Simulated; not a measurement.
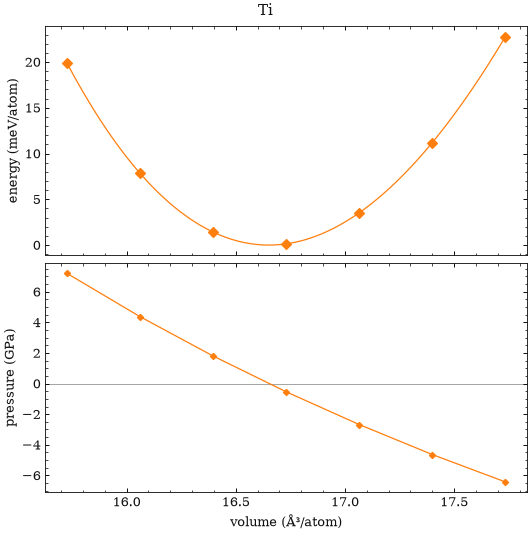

The plot gives the computed energy and pressure against volume for Ti, space group Fm-3m (No. 225).

Cell as given: a = 2.871 Å, b = 2.871 Å, c = 2.871 Å, α = 60.00°, β = 60.00°, γ = 60.00°; 1 atom.

How it was computed, with an electronic-structure code: plane-wave DFT, no spin polarisation; energies at scaled volumes of the given cell, shape and fractions fixed, counted from the fit's minimum, third-order Birch-Murnaghan fit. Level: PBEsol.

```tsv
setting	value
k mesh	11×11×11
occupations	Fermi–Dirac
smearing width	0.05 eV
potentials	built-in PAW
wave cutoff	420 eV
density cutoff	1680 eV
```

Give the fitted equation-of-state parameters.

Answer. A third-order Birch–Murnaghan fit gives V0 = 16.65 Å³/atom, B0 = 114 GPa and B′ = 3.5.

Read off the course of the pressure.

Answer. It falls from 7.20 GPa at volume 15.73 Å³/atom to −6.43 GPa at 17.73 Å³/atom, and changes sign near 16.65 Å³/atom.

Timing: a run of the PBEsol equation of state behind this took 6 s of wall time on 2 threads of AMD EPYC 7R43 (Zen 3). The host was shared with other jobs. The program was a development build.
